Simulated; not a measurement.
**Energy of MgO along a shift of atoms along one path**

System: MgO (P3m1, 2 atoms in the cell).
Method: DFT LDA, scalar-relativistic, plane waves, PAW, no spin polarisation.

The 8 runs differ only in the geometry, by a shift of atoms along one path in a fixed cell. The shift s is measured from run 5: O2 moves along the Cartesian direction (0.00, 0.00, −1.00). The structure derives from a Materials Project entry.

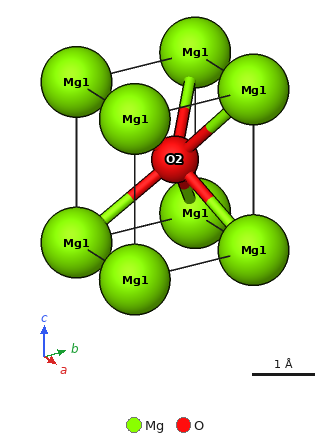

Figure 1. The structure of run 5 (ball-and-stick view of the cell of the calculation, seen slightly off an axis; atoms are numbered from 1 in the order of the input).

**Input of run 5**
```yaml
crystal:
  lattice:
    - [2.9380209034, 0.0, 0.0]
    - [-1.4690104517, 2.5444007392, 0.0]
    - [0.0, 0.0, 2.67968]
  atoms:
    - { symbol: Mg, position: [0.0, 0.0, 0.0] }
    - { symbol: O, position: [0.3333333333, 0.6666666667, 0.4720115835] }
basis:
  ecutwfc: 420
kpoints:
  mp_grid: { grid: [9, 9, 8] }
hamiltonian:
  xc: lda
scf:
  occupations: { method: gaussian, width: 0.05 }
output:
  forces: true
  stress: true
  eigenvalues: true
```

Run 4 differs from it as follows:
```diff
-    - { symbol: O, position: [0.3333333333, 0.6666666667, 0.4720115835] }
+    - { symbol: O, position: [0.3333333333, 0.6666666667, 0.4813410556] }
```

**Results, with one run withheld**

| run | shift s of O2 (Å) | free energy per atom, from the lowest run given (meV) | pressure (GPa) | gap on the mesh (eV) | force along the path (eV/Å) |
| --- | --- | --- | --- | --- | --- |
| 1 | −0.2750 | 28.34 | −6.02 | 2.90 | 0.587 |
| 2 | −0.1750 | 6.64 | −8.52 | 2.93 | 0.285 |
| 3 | −0.0500 | 0.00 | −9.31 | 2.95 | −0.071 |
| 4 | −0.0250 | ? | ? | ? | ? |
| 5 | 0.0000 | 3.54 | −8.89 | 2.94 | −0.213 |
| 6 | 0.0500 | 10.66 | −8.05 | 2.93 | −0.358 |
| 7 | 0.0750 | 15.61 | −7.47 | 2.92 | −0.433 |
| 8 | 0.1000 | 21.49 | −6.80 | 2.91 | −0.509 |

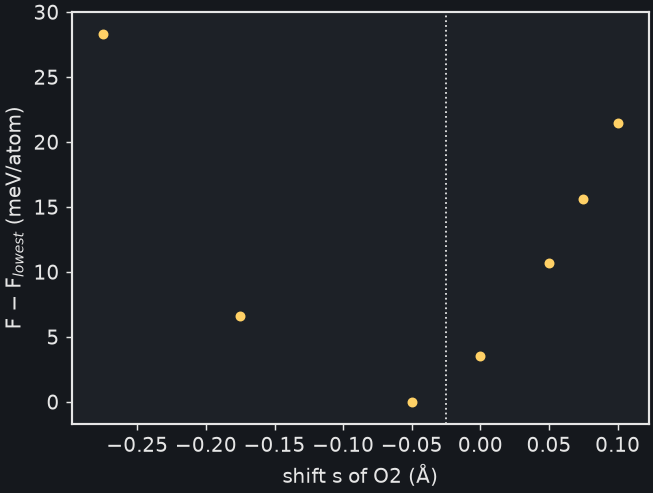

Figure 2. Free energy per atom of the runs given; the dotted line marks run 4.

Fit the runs given and predict run 4.

A cubic polynomial in the coordinate, fitted to the 7 runs given, misses them by at most 0.06 meV per atom. With x = s + 0.0393, it reads F = 0.41081 + 51.458 x + 717.01 x² − 16.459 x³ (meV per atom). At run 4 it gives 1.29 meV per atom, and the run itself gives 1.32. The slope of the fit gives a force −dF/ds of −0.144 eV/Å along the path (summed over the atoms that move), and the printed forces give −0.141 eV/Å. The fit has its minimum at s = −0.0751 Å. The gap on the mesh lies between 2.90 eV (run 1) and 2.95 eV (run 3); run 4 has 2.94 eV. These are gaps of this functional on this mesh, which can miss the band edges; they aren't the measured gap.

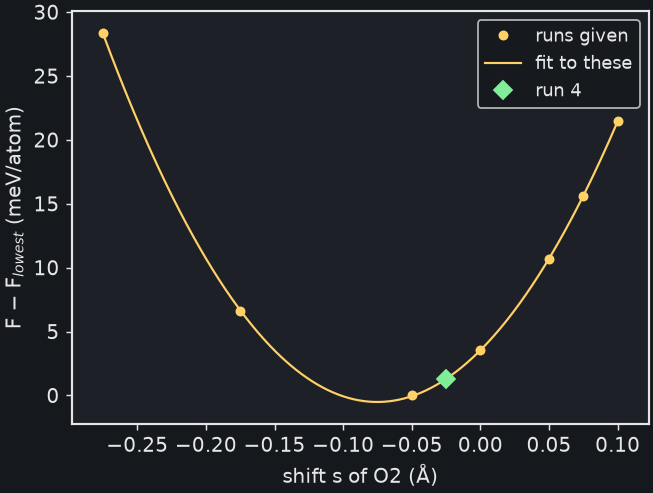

Figure 3. The fit and the withheld run.

**Output, shortened to warnings, some set-up lines, iterations and results (run 4)**
```
Basis set: ecut = 420 eV, 393 PW (Γ)
Symmetry: 6 space group operations
k-points: 81 of 648 (time reversal used)
Initial density: superposition of atomic densities (neutral atoms: chi_scale 0, normalization atom), corrected by the library's trained network
[...]
SCF iter   1: F=—  HF=-2459.335245 eV  |F-HF|=—  |Δ(HF+E_count)|=         —  Δρ=1.79e-2  dr2=5.58e-2  ethr=1.77e-3  ⟨swp⟩=5.7  Hψ=5801  notcnv=0
SCF iter   2: F=—  HF=-2459.318156 eV  |F-HF|=—  |Δ(HF+E_count)|=   1.71e-2  Δρ=5.66e-3  dr2=6.75e-3  ethr=3.49e-4  ⟨swp⟩=2.0  Hψ=1938  notcnv=0
SCF iter   3: F=—  HF=-2459.316000 eV  |F-HF|=—  |Δ(HF+E_count)|=   2.16e-3  Δρ=8.43e-4  dr2=9.64e-5  ethr=4.22e-5  ⟨swp⟩=2.1  Hψ=1253  notcnv=0
SCF iter   4: F=—  HF=-2459.315963 eV  |F-HF|=—  |Δ(HF+E_count)|=   3.67e-5  Δρ=6.20e-5  dr2=5.28e-7  ethr=6.03e-7  ⟨swp⟩=2.2  Hψ=1265  notcnv=0
SCF iter   5: F=-2459.315963 eV  HF=-2459.315963 eV  |F-HF|=1.58e-8  |Δ(HF+E_count)|=   2.22e-8  Δρ=1.29e-5  dr2=9.94e-9  ethr=3.30e-9  ⟨swp⟩=2.4  Hψ=1350  notcnv=0
SCF iter   6: F=-2459.315963 eV  HF=-2459.315963 eV  |F-HF|=6.05e-11  |Δ(HF+E_count)|=   1.68e-8  Δρ=1.03e-6  dr2=1.54e-10  ethr=6.21e-11  ⟨swp⟩=2.3  Hψ=3160  notcnv=0
SCF 1 converged in 6 iterations: F = -2459.315963 eV  dr2 = 1.54e-10
SCF converged after 6 iterations
Free energy (F): -2459.315963 eV
Harris-Foulkes:  -2459.315963 eV  (|F-HF|=6.05e-11)
Internal energy: -2459.315963 eV  (E = F + TS)
E sigma→0 (E₀):  -2459.315963 eV
Fermi energy:    9.015314 eV
--- Per-component energies (eV) ---
  E_band       = -309.283614
  E_kinetic    = 253.163790
  E_local      = -1659.106991  (includes V_loc(G=0)·N_el)
  E_nonlocal   = 145.552507
  E_hartree    = 574.460606
  E_xc         = -103.103166
  E_vxc        = -133.055436  (∫ρ·V_xc dr)
  E_paw        = -418.049655  (= ΣΔE_a)
  E_vpaw       = -64.761023  (= ΣTr[D̂ρ^β])
  E_aug_tail   = 0.002485  (compensation charges beyond the density's cutoff)
  E_ewald      = -1252.482941
  E_core_change = 0.247401  (= ΣΔE_core)
  E_smearing   = -0.000000  (= −TS)
  E_closure    = -0.000000  (closes the sum)
  Σ components = -2459.315963   (vs F -2459.315963, Δ=0.00e0)
--- Forces (eV/Å), atoms counted from 1 ---
  atom   1  Mg     0.00000000    -0.00000000    -0.14130557
  atom   2  O      0.00000000     0.00000000     0.14130594
  max |Σ_I F_I| component: 3.70e-7 eV/Å
--- Stress (GPa, compression-positive) ---
       -8.759736      -0.000000      -0.000000
        0.000000      -8.759736      -0.000000
       -0.000000      -0.000000      -9.940660
  P = ⅓ Tr σ = -9.1534 GPa (-91.534 kbar)
```

Cost: 8 timed runs behind this (LDA single point; inputs of 2 atoms) needed 1.8 to 3 s of wall time each (median 2.2 s), on one thread (processor not recorded). The program was a development build.
